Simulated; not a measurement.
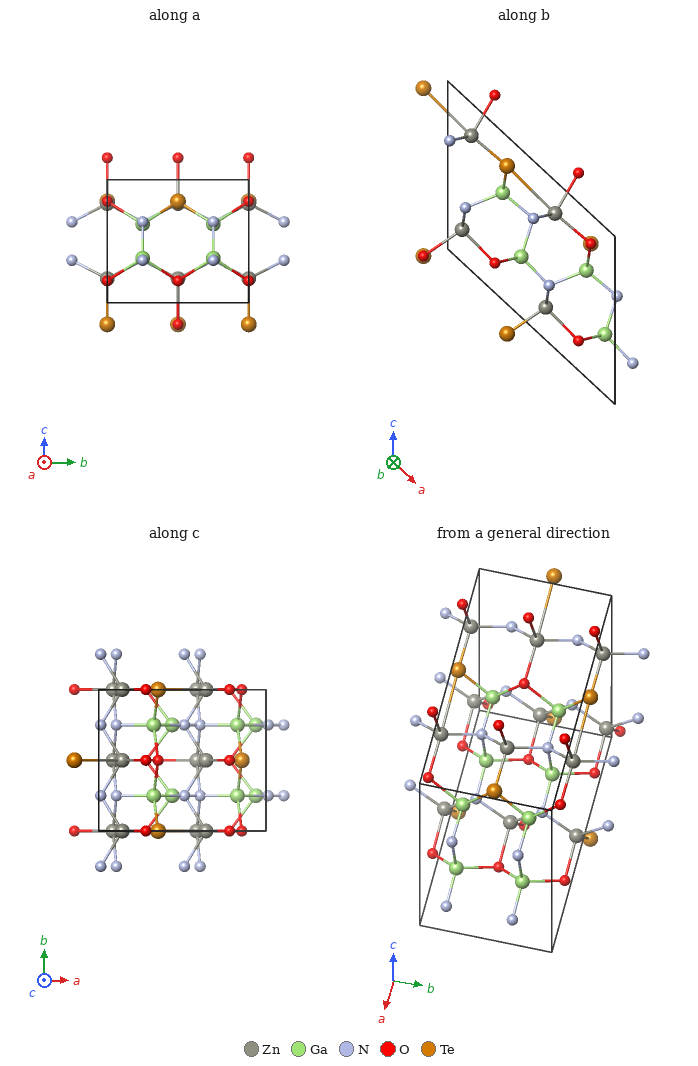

Structure drawing (ball-and-stick), viewed along the a axis, along the b axis, along the c axis and from a general direction. Thin lines show the conventional unit cell, with boundary atoms drawn in all their periodic places. Some atoms of the next cells are drawn as well.

Counted as bonded: Ga–N up to 2.43 Å, Ga–O up to 2.44 Å, Ga–Te up to 3.38 Å, N–Zn up to 2.51 Å, O–Zn up to 2.44 Å, Te–Zn up to 3.38 Å (cut-off distances).

The composition is Zn$_{4}$Ga$_{4}$TeN$_{4}$O$_{3}$.

Q: Give the coordination environment of N.

A: Two Zn and two Ga in a tetrahedral arrangement.

Q: Does the bonding give isolated units, chains, sheets or a framework?

A: The bonds build a three-dimensional framework.

The model was built from a structure listed in the Materials Project, with elements exchanged, so it need not be a known form of the compound. Earlier steps of the study may have refined or changed the cell and positions. It was set up as input for a calculation with the program.

The PBE cell relaxation behind this (16 atoms in its input) was stopped at its time limit after 6.9 min of wall time on 2 threads of Arm Neoverse V1, with a peak memory of 2.1 GiB. The host was shared with other jobs. The program was a development build.
